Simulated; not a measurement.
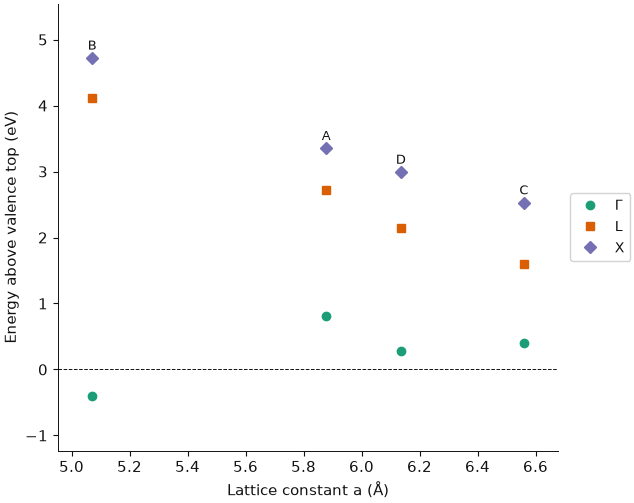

Lowest conduction level at each named k point, counted from the valence-band top at Γ, for four zincblende crystals against the lattice constant, each in a cell relaxed with r2SCAN. A negative value at Γ means that the s-like level, then filled, lies under the p-like triplet: the bands are inverted and there is no gap. All by the program with LDA, without spin-orbit coupling, no moments; potentials: built-in PAW set.

> Which letter is which compound? They are CdTe, CdS, CdO and CdSe.

A is CdS; B is CdO; C is CdTe; D is CdSe.

> How does the value at Γ change from O to Te?

CdO −0.41, CdS 0.81, CdSe 0.28 and CdTe 0.40 eV: it doesn't move in one direction down the group.

> With the valence top at Γ, which of these have their lowest conduction level there too?

CdS, CdSe and CdTe (direct among these points). CdO is inverted, with no gap.

```csv
compound,a (Å),k mesh,Γ (eV),L (eV),X (eV)
CdO,5.071,8×8×8,−0.41,4.11,4.72
CdS,5.878,8×8×8,0.81,2.73,3.35
CdSe,6.136,8×8×8,0.28,2.14,2.99
CdTe,6.560,6×6×6,0.40,1.60,2.53
```

The PAW data sets were made with another functional. Spin-orbit coupling is left out, which matters for Te and Se. LDA, GGA and most meta-GGA functionals understate gaps. The usual form of CdO is rocksalt. The usual form of CdS is wurtzite, though both occur. The usual form of CdSe is wurtzite, though both occur. Semilocal functionals understate gaps, so an inversion may be the functional's error.

Cost: 4 timed runs behind this (LDA single point; inputs of 2 atoms) took 1.2 to 3 s of wall time each, on 2 threads of various AMD EPYC and Arm Neoverse processors (where recorded). Launch command: `dft run input.yaml --threads 2 --pin off --max-ram 2211MiB --backend cpu --events-out ev --progress --plain --runs-dir out`. Some hosts were shared, so the times are rough. The program was a development build.
